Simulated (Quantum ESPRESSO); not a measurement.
# LaN (P4/nmm) in Quantum ESPRESSO: reference runs

Aim: a first look at LaN with PBEsol, on the cell as given.

Everything below comes from runs of Quantum ESPRESSO 7.5. Logs are shortened: lines on timing, memory, paths and dates and some standing lists are left out, and cuts for length are marked.

## Step 1: Starting point

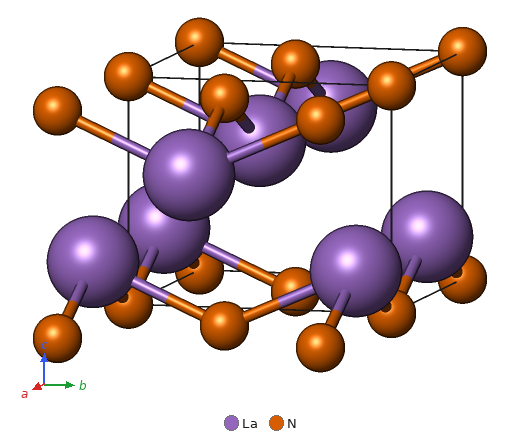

The structure, seen slightly off an axis (lanthanum purple, nitrogen orange).

The cell comes from a database or a generator and needn't be the stable form of this composition.

## Step 2: Single point, PBEsol

Contents of pw.in:

```
&CONTROL
  calculation = 'scf'
  prefix = 'pwscf'
  outdir = './tmp'
  pseudo_dir = './pseudo'
  tprnfor = .true.
  tstress = .true.
  disk_io = 'low'
/
&SYSTEM
  ibrav = 0
  celldm(1) = 8
  nat = 4
  ntyp = 2
  ecutwfc = 45
  ecutrho = 360
  nbnd = 24
  occupations = 'smearing'
  smearing = 'fd'
  degauss = 0.00367493
/
&ELECTRONS
  conv_thr = 8d-10
  electron_maxstep = 120
  mixing_beta = 0.5
/
ATOMIC_SPECIES
La   138.9055 la_pbesol_v1.uspp.F.UPF
N     14.0070 n_pbesol_v1.2.uspp.F.UPF
CELL_PARAMETERS alat
  1.0531644475940   0.0000000000000   0.0000000000000
  0.0000000000000   1.0531644475940   0.0000000000000
  0.0000000000000   0.0000000000000   0.8872521630302
ATOMIC_POSITIONS crystal
La     0.0000000000    0.5000000000    0.7385100000
La     0.5000000000    0.0000000000    0.2614900000
N      0.0000000000    0.0000000000    0.0000000000
N      0.5000000000    0.5000000000    0.0000000000
K_POINTS automatic
6 6 7 0 0 0
```

Contents of pp_density.in:

```
&INPUTPP
  prefix = 'pwscf'
  outdir = './tmp'
  filplot = 'density.dat'
  plot_num = 0
/
&PLOT
  nfile = 1
  filepp(1) = 'density.dat'
  iflag = 3
  output_format = 6
  fileout = 'density.cube'
/
```

Contents of pp_potential.in:

```
&INPUTPP
  prefix = 'pwscf'
  outdir = './tmp'
  filplot = 'potential.dat'
  plot_num = 11
/
&PLOT
  nfile = 1
  filepp(1) = 'potential.dat'
  iflag = 3
  output_format = 6
  fileout = 'potential.cube'
/
```

Potentials or basis: GBRV 1.5 PBEsol.

Started as:

```console
$ OMP_NUM_THREADS=1 mpirun -n 2 pw.x -nk 2 -in pw.in > pw.out
$ OMP_NUM_THREADS=1 mpirun -n 1 pp.x -in pp_density.in > pp_density.out
$ OMP_NUM_THREADS=1 mpirun -n 1 pp.x -in pp_potential.in > pp_potential.out
```

pw.out:

```text
This program is part of the open-source Quantum ESPRESSO suite
     for quantum simulation of materials; please cite
[... 13 lines left out ...]
     --------------------
     sticks:   dense  smooth     PW     G-vecs:    dense   smooth      PW
     Sum        2025    1005    301                58099    20515    3373

     Using Slab Decomposition

     bravais-lattice index     =            0
     lattice parameter (alat)  =       8.0000  a.u.
     unit-cell volume          =     503.8594 (a.u.)^3
     number of atoms/cell      =            4
     number of atomic types    =            2
     number of electrons       =        32.00
     number of Kohn-Sham states=           24
     kinetic-energy cutoff     =      45.0000  Ry
     charge density cutoff     =     360.0000  Ry
     scf convergence threshold =      8.0E-10
     mixing beta               =       0.5000
     number of iterations used =            8  plain     mixing
     Exchange-correlation= SLA  PW   PSX  PSC
                           (   1   4  10   8   0   0   0)

     celldm(1)=   8.000000  celldm(2)=   0.000000  celldm(3)=   0.000000
     celldm(4)=   0.000000  celldm(5)=   0.000000  celldm(6)=   0.000000

     crystal axes: (cart. coord. in units of alat)
               a(1) = (   1.053164   0.000000   0.000000 )
               a(2) = (   0.000000   1.053164   0.000000 )
               a(3) = (   0.000000   0.000000   0.887252 )

     reciprocal axes: (cart. coord. in units 2 pi/alat)
               b(1) = (  0.949519  0.000000  0.000000 )
               b(2) = (  0.000000  0.949519  0.000000 )
               b(3) = (  0.000000  0.000000  1.127075 )

     PseudoPot. # 1 for La read from file:
     la_pbesol_v1.uspp.F.UPF
     Pseudo is Ultrasoft + core correction, Zval = 11.0
     Generated by new atomic code, or converted to UPF format
     Using radial grid of  995 points,  8 beta functions with:
                l(1) =   0
                l(2) =   0
                l(3) =   1
                l(4) =   1
                l(5) =   2
                l(6) =   2
                l(7) =   3
                l(8) =   3
     Q(r) pseudized with  8 coefficients,  rinner =    1.700   1.700   1.700
                                                       1.700   1.700   1.700
                                                       1.700

     PseudoPot. # 2 for N  read from file:
     n_pbesol_v1.2.uspp.F.UPF
     Pseudo is Ultrasoft + core correction, Zval =  5.0
     Generated by new atomic code, or converted to UPF format
     Using radial grid of  729 points,  4 beta functions with:
                l(1) =   0
                l(2) =   0
                l(3) =   1
                l(4) =   1
     Q(r) pseudized with  8 coefficients,  rinner =    0.900   0.900   0.900

     atomic species   valence    mass     pseudopotential
     La               11.00   138.90550     La( 1.00)
     N                 5.00    14.00700     N ( 1.00)

     16 Sym. Ops., with inversion, found ( 8 have fractional translation)

   Cartesian axes

     site n.     atom                  positions (alat units)
         1        La     tau(   1) = (   0.0000000   0.5265822   0.6552446  )
         2        La     tau(   2) = (   0.5265822   0.0000000   0.2320076  )
         3        N      tau(   3) = (   0.0000000   0.0000000   0.0000000  )
         4        N      tau(   4) = (   0.5265822   0.5265822   0.0000000  )

     number of k points=    40  Fermi-Dirac smearing, width (Ry)=  0.0037
                       cart. coord. in units 2pi/alat
        k(    1) = (   0.0000000   0.0000000   0.0000000), wk =   0.0079365
        k(    2) = (   0.0000000   0.0000000   0.1610108), wk =   0.0158730
        k(    3) = (   0.0000000   0.0000000   0.3220215), wk =   0.0158730
        k(    4) = (   0.0000000   0.0000000   0.4830323), wk =   0.0158730
        k(    5) = (   0.0000000   0.1582532   0.0000000), wk =   0.0317460
        k(    6) = (   0.0000000   0.1582532   0.1610108), wk =   0.0634921
[... 32 lines left out ...]
        k(   39) = (  -0.4747597  -0.4747597   0.3220215), wk =   0.0158730
        k(   40) = (  -0.4747597  -0.4747597   0.4830323), wk =   0.0158730

     Dense  grid:    58099 G-vectors     FFT dimensions: (  54,  54,  45)

     Smooth grid:    20515 G-vectors     FFT dimensions: (  36,  36,  32)

     Check: negative core charge=   -0.000001

     Initial potential from superposition of free atoms

     starting charge      31.9412, renormalised to      32.0000

     negative rho (up, down):  1.500E-01 0.000E+00
     Starting wfcs are   48 randomized atomic wfcs

     Self-consistent Calculation

     iteration #  1     ecut=    45.00 Ry     beta= 0.50
     Davidson diagonalization with overlap
     ethr =  1.00E-02,  avg # of iterations =  2.0

     negative rho (up, down):  1.440E-01 0.000E+00

     total energy              =    -244.09658712 Ry
     estimated scf accuracy    <       1.90459445 Ry

     iteration #  2     ecut=    45.00 Ry     beta= 0.50
     Davidson diagonalization with overlap
     ethr =  5.95E-03,  avg # of iterations =  4.2

     negative rho (up, down):  1.025E-01 0.000E+00

     total energy              =    -244.40490089 Ry
     estimated scf accuracy    <       3.16219527 Ry

     iteration #  3     ecut=    45.00 Ry     beta= 0.50
     Davidson diagonalization with overlap
     ethr =  5.95E-03,  avg # of iterations =  3.9

     negative rho (up, down):  9.980E-02 0.000E+00

     total energy              =    -244.90690675 Ry
     estimated scf accuracy    <       0.02902206 Ry

     iteration #  4     ecut=    45.00 Ry     beta= 0.50
     Davidson diagonalization with overlap
     ethr =  9.07E-05,  avg # of iterations =  5.5

     negative rho (up, down):  9.418E-02 0.000E+00

     total energy              =    -244.92305258 Ry
     estimated scf accuracy    <       0.03703122 Ry

     iteration #  5     ecut=    45.00 Ry     beta= 0.50
     Davidson diagonalization with overlap
     ethr =  9.07E-05,  avg # of iterations =  4.0

     negative rho (up, down):  9.608E-02 0.000E+00

     total energy              =    -244.93362011 Ry
     estimated scf accuracy    <       0.02025109 Ry
[... 91 lines left out ...]
     iteration # 16     ecut=    45.00 Ry     beta= 0.50
     Davidson diagonalization with overlap
     ethr =  3.85E-10,  avg # of iterations =  2.7

     negative rho (up, down):  9.581E-02 0.000E+00

     total energy              =    -244.93455460 Ry
     estimated scf accuracy    <       0.00000002 Ry

     iteration # 17     ecut=    45.00 Ry     beta= 0.50
     Davidson diagonalization with overlap
     ethr =  7.37E-11,  avg # of iterations =  4.0

     negative rho (up, down):  9.580E-02 0.000E+00

     total energy              =    -244.93455461 Ry
     estimated scf accuracy    <          8.6E-09 Ry

     iteration # 18     ecut=    45.00 Ry     beta= 0.50
     Davidson diagonalization with overlap
     ethr =  2.69E-11,  avg # of iterations =  2.0

     negative rho (up, down):  9.580E-02 0.000E+00

     total energy              =    -244.93455462 Ry
     estimated scf accuracy    <          1.1E-09 Ry

     iteration # 19     ecut=    45.00 Ry     beta= 0.50
     Davidson diagonalization with overlap
     ethr =  3.40E-12,  avg # of iterations =  4.0

     negative rho (up, down):  9.581E-02 0.000E+00

     End of self-consistent calculation

          k = 0.0000 0.0000 0.0000 (  2583 PWs)   bands (ev):

   -19.5128 -19.1128  -3.7639  -3.7639  -3.6210  -2.5588  -2.5588  -2.4624
    -0.3306   0.4436   8.9557  10.6633  10.6633  10.7418  11.6109  11.6109
    13.4799  13.5339  14.5206  15.2949  15.4247  15.4249  15.4809  15.5460

          k = 0.0000 0.0000 0.1610 (  2555 PWs)   bands (ev):

   -19.4812 -19.1195  -3.7656  -3.6936  -3.6936  -2.6974  -2.6020  -2.6020
    -0.2934   0.6113   9.0656  10.2877  10.4528  10.4528  11.4468  11.4468
    13.6105  13.8131  14.9320  15.2077  15.4969  15.4983  15.5243  15.6583

          k = 0.0000 0.0000 0.3220 (  2571 PWs)   bands (ev):

   -19.3984 -19.1459  -4.0644  -3.4998  -3.4998  -3.1615  -2.7353  -2.7353
    -0.2071   0.9285   9.1112   9.5082  10.0978  10.0978  11.0127  11.0127
    13.9739  14.5199  15.3369  15.4972  15.6995  15.7005  15.7007  15.8718

          k = 0.0000 0.0000 0.4830 (  2544 PWs)   bands (ev):

   -19.2949 -19.2038  -4.2808  -3.4943  -3.2316  -3.2316  -2.9555  -2.9555
    -0.1348   1.1479   8.9950   9.0053   9.9091   9.9091  10.6183  10.6183
    14.4665  15.0061  15.3151  15.6958  15.7384  15.8741  15.8745  16.0649

          k = 0.0000 0.1583 0.0000 (  2556 PWs)   bands (ev):

   -19.4834 -19.1365  -3.9253  -3.6889  -3.6410  -2.8151  -2.6455  -2.5180
     0.0481   0.8192   9.1550  10.4514  10.5378  10.6872  11.3725  11.4266
    13.8369  13.9184  14.4964  14.9026  14.9672  15.4179  15.4496  15.6646

          k = 0.0000 0.1583 0.1610 (  2566 PWs)   bands (ev):

   -19.4541 -19.1404  -3.9774  -3.6727  -3.6239  -2.9741  -2.6783  -2.5643
     0.0728   0.9020   9.2265   9.9879  10.4210  10.5730  11.2186  11.3403
    13.9711  14.1297  14.6668  15.1051  15.3337  15.4262  15.6021  15.6604

          k = 0.0000 0.1583 0.3220 (  2553 PWs)   bands (ev):

   -19.3780 -19.1589  -4.2155  -3.6541  -3.4466  -3.2328  -2.7833  -2.6836
     0.1354   1.0564   9.0868   9.4205   9.9987  10.4176  10.7640  11.1793
    14.3271  14.6769  15.2906  15.4133  15.5623  15.6860  15.7117  15.8605

          k = 0.0000 0.1583 0.4830 (  2556 PWs)   bands (ev):

   -19.2847 -19.2057  -4.4199  -3.7950  -3.2059  -3.1309  -2.9661  -2.8778
     0.1912   1.1579   8.8183   9.0602   9.7760  10.3483  10.3556  10.9914
    14.7372  15.2081  15.3320  15.5559  15.6992  15.8658  15.8695  16.0171
[... 139 lines left out ...]
          k = 0.3165 0.3165 0.4830 (  2567 PWs)   bands (ev):

   -19.2363 -19.2133  -4.5370  -4.1374  -3.8689  -3.1866  -3.1834  -2.8931
     1.5779   1.7070   9.0669   9.5887  10.2263  10.4776  10.9444  11.5071
    14.7061  14.8356  14.8681  15.3910  15.6030  15.6338  15.6908  15.7236

          k = 0.3165-0.4748 0.0000 (  2574 PWs)   bands (ev):

   -19.2875 -19.2875  -4.8805  -4.8805  -2.8629  -2.8629  -2.5620  -2.5620
     1.9214   1.9214   9.1240   9.1240  10.3507  10.3507  11.1899  11.1899
    13.7716  13.7716  14.4915  14.4915  15.5255  15.5255  15.7355  15.7355

          k = 0.3165-0.4748 0.1610 (  2582 PWs)   bands (ev):

   -19.2744 -19.2744  -4.7987  -4.7987  -3.0583  -3.0583  -2.6042  -2.6042
     1.9035   1.9035   9.3283   9.3283  10.2764  10.2764  11.1740  11.1740
    14.0145  14.0145  14.6720  14.6720  15.4832  15.4832  15.7310  15.7311

          k = 0.3165-0.4748 0.3220 (  2574 PWs)   bands (ev):

   -19.2448 -19.2448  -4.5926  -4.5926  -3.3998  -3.3998  -2.8030  -2.8030
     1.8685   1.8685   9.6009   9.6009  10.2828  10.2828  11.1162  11.1162
    14.5084  14.5084  14.9711  14.9711  15.4444  15.4444  15.7256  15.7257

          k = 0.3165-0.4748 0.4830 (  2566 PWs)   bands (ev):

   -19.2207 -19.2207  -4.4085  -4.4085  -3.5688  -3.5688  -3.0734  -3.0734
     1.8457   1.8457   9.6382   9.6382  10.4456  10.4456  11.0455  11.0455
    14.7406  14.7406  14.9917  14.9917  15.5980  15.5980  15.6764  15.6764

          k =-0.4748-0.4748 0.0000 (  2560 PWs)   bands (ev):

   -19.2829 -19.2829  -5.0465  -5.0465  -2.8469  -2.8469  -2.4526  -2.4526
     2.1048   2.1048   8.8441   8.8441  10.4574  10.4574  11.3074  11.3074
    13.6386  13.6386  14.2629  14.2629  15.5375  15.5376  15.8301  15.8301

          k =-0.4748-0.4748 0.1610 (  2604 PWs)   bands (ev):

   -19.2699 -19.2699  -4.9478  -4.9478  -3.0123  -3.0123  -2.5688  -2.5688
     2.0976   2.0976   9.1229   9.1229  10.4892  10.4892  11.1288  11.1288
    13.9214  13.9214  14.4978  14.4978  15.5008  15.5008  15.7414  15.7415

          k =-0.4748-0.4748 0.3220 (  2576 PWs)   bands (ev):

   -19.2405 -19.2405  -4.6781  -4.6781  -3.3608  -3.3608  -2.8809  -2.8809
     2.0862   2.0862   9.7022   9.7022  10.5625  10.5625  10.8421  10.8421
    14.5164  14.5164  14.7329  14.7329  15.4855  15.4855  15.7201  15.7202

          k =-0.4748-0.4748 0.4830 (  2588 PWs)   bands (ev):

   -19.2167 -19.2167  -4.3587  -4.3587  -3.6208  -3.6208  -3.2373  -3.2373
     2.0816   2.0816  10.1277  10.1277  10.6233  10.6233  10.6805  10.6805
    14.7074  14.7074  14.7260  14.7260  15.5907  15.5907  15.6453  15.6453

     the Fermi energy is    12.7037 ev

!    total energy              =    -244.93455462 Ry
     estimated scf accuracy    <          2.9E-10 Ry
     smearing contrib. (-TS)   =      -0.00000000 Ry
     internal energy E=F+TS    =    -244.93455462 Ry

     The total energy is F=E-TS. E is the sum of the following terms:
     one-electron contribution =      -2.22009712 Ry
     hartree contribution      =      20.83688521 Ry
     xc contribution           =    -108.62995835 Ry
     ewald contribution        =    -154.92138435 Ry

     convergence has been achieved in  19 iterations

     negative rho (up, down):  9.581E-02 0.000E+00

     Forces acting on atoms (cartesian axes, Ry/au):

     atom    1 type  1   force =     0.00000000    0.00000000    0.00519985
     atom    2 type  1   force =     0.00000000    0.00000000   -0.00519985
     atom    3 type  2   force =     0.00000000    0.00000000    0.00000000
     atom    4 type  2   force =     0.00000000    0.00000000    0.00000000

     Total force =     0.007354     Total SCF correction =     0.000008

     Computing stress (Cartesian axis) and pressure

     negative rho (up, down):  9.581E-02 0.000E+00
          total   stress  (Ry/bohr**3)                   (kbar)     P=      -38.31
  -0.00028356   0.00000000   0.00000000          -41.71        0.00        0.00
   0.00000000  -0.00028356   0.00000000            0.00      -41.71        0.00
   0.00000000   0.00000000  -0.00021406            0.00        0.00      -31.49

=------------------------------------------------------------------------------=
   JOB DONE.
=------------------------------------------------------------------------------=
```

Wall time 64 s (2 MPI ranks of Arm Neoverse V1, shared host); peak memory 0.7 GiB.

Results:

```
Free energy            : -3332.5044 eV
Pressure               : -3.8 GPa
Largest force          : 0.134 eV/Å
Band gap on the k mesh : 1.60 eV, indirect (least direct gap 1.87 eV)
```

Forces on the atoms (eV/Å):
```
La   0.000  0.000  0.134
La   0.000  0.000 -0.134
N    0.000  0.000  0.000
N    0.000  0.000  0.000
```

Stress tensor (GPa, compression positive):
```
-4.17  0.00  0.00
 0.00 -4.17  0.00
 0.00  0.00 -3.15
```

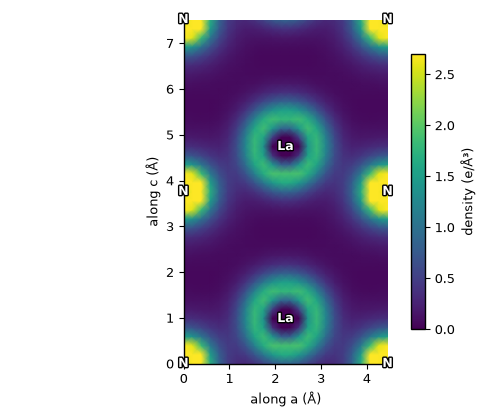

Electron density as the program wrote it (valence pseudo-density) in the ac plane at y = 0.000 (fractional), which holds La and N.

Caveat: spin-orbit coupling is left out, which moves the levels of the heavy elements; an odd mesh through Γ misses points on the zone boundary, where band edges often lie.
